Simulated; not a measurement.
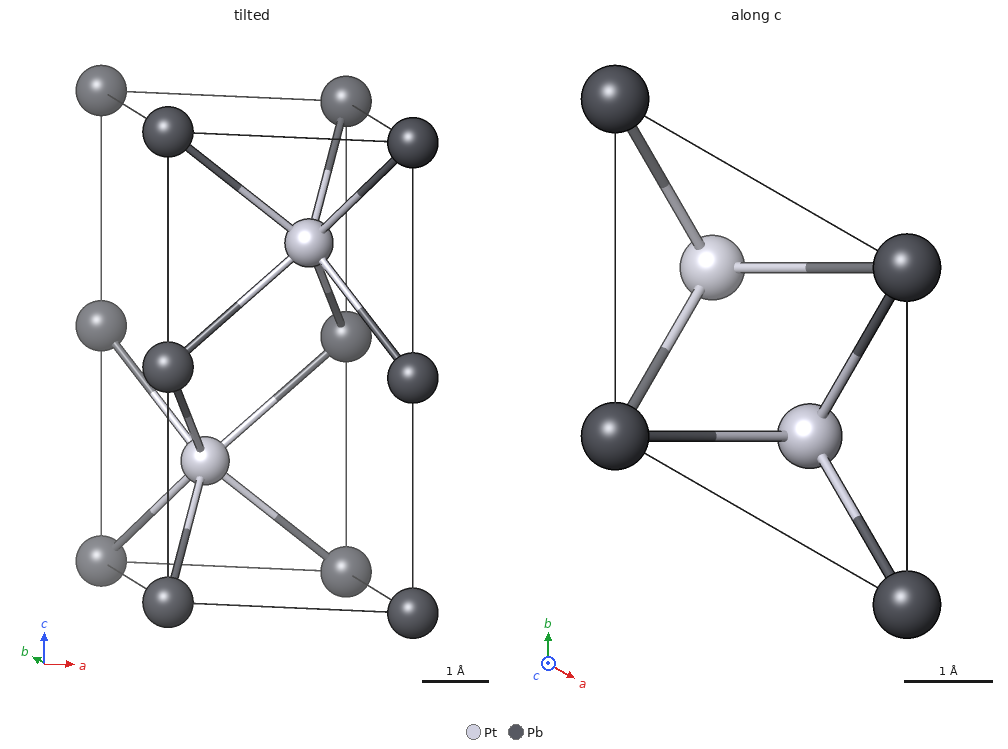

The figure gives a ball-and-stick picture of the atoms, viewed slightly off an axis and along the c axis. The frame is the conventional unit cell; atoms at its boundary are shown with their periodic copies. Cell: a = 3.86 Å, b = 3.86 Å, c = 7.28 Å, α = 90.00°, β = 90.00°, γ = 120.00°.

Its origin is a structure as deposited in the Crystallography Open Database. Earlier steps of the study may have refined or changed the cell and positions. The program was used for an electronic-structure calculation on it.

### In words:

The solid is PtPb. The atoms follow space group P6_3/mmc (No. 194); the Bravais lattice is primitive hexagonal. Type of structure: nickel arsenide (NiAs) type. It has 4 atoms to the cell (2 Pt, 2 Pb). Around each Pt lie six Pb in a trigonal prismatic arrangement at about 2.9 Å. The coordination shell of Pb holds six Pt in a distorted octahedral arrangement at about 2.9 Å. The bonds build a three-dimensional framework.

Calculation details: unnamed code, DFT PBE, scalar-relativistic, plane waves, PAW; a basis cut at 420 eV, a 12×12×6 grid in reciprocal space, Gaussian smearing of 0.1 eV, no spin polarisation.

### Predict the gap.

No gap: in this calculation bands cross the Fermi level.

### Give the Bader charge of each element.

Pt -0.70 e; Pb +0.70 e.

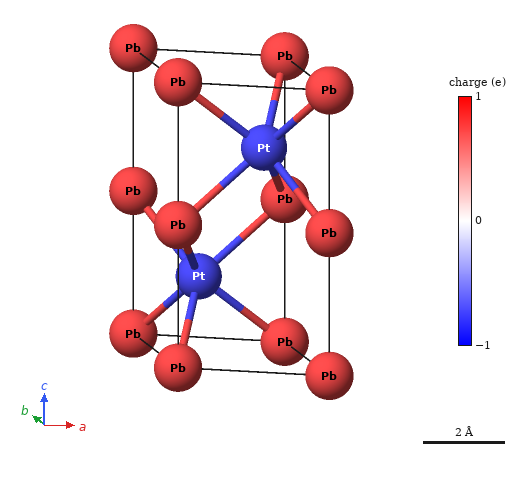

The atoms coloured by those charges. The run's cell of 4 atoms is drawn.

### Can this geometry be taken as optimised?

Yes. All forces vanish to within 0.01 eV/Å. The pressure is 0.0 GPa, close to zero.

Timing: the PBE single point behind this (4 atoms in its input) took 77 s (wall time) on one thread of Arm Neoverse V1. The command was `dft run input.yaml --threads 1 --pin off --max-ram 2560MiB --backend cpu --events-out ev --progress --plain --runs-dir out`. The host was shared, and the program was a development build.
